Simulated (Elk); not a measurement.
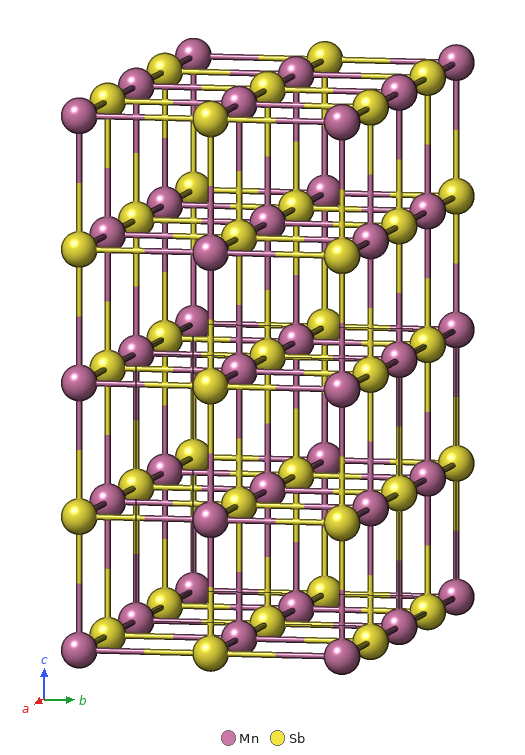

Crystal structure, ball-and-stick style, seen slightly off an axis. The conventional unit cell (solid box) is repeated to 2×1×2 cells. Cell: a = 5.590 Å, b = 5.590 Å, c = 5.590 Å, α = 90.00°, β = 90.00°, γ = 90.00°.

State composition, symmetry and coordination.

Formula: MnSb. The structure has Fm-3m (No. 225) symmetry and a face-centred cubic lattice. Its structure type: rock salt (NaCl type). One cell contains 4 Mn, 4 Sb, 8 atoms in all. Mn is linked to six Sb in an octahedral arrangement at about 2.8 Å. Around each Sb lie six Mn in an octahedral arrangement at about 2.8 Å. The bonds build a three-dimensional framework.

The model was built from a structure listed in the Materials Project. Earlier steps of the study may have refined or changed the cell and positions. It was the input of a calculation with Elk.

The Elk run behind this (2 atoms in its input) took 93 s (wall time) on one thread (processor not recorded).
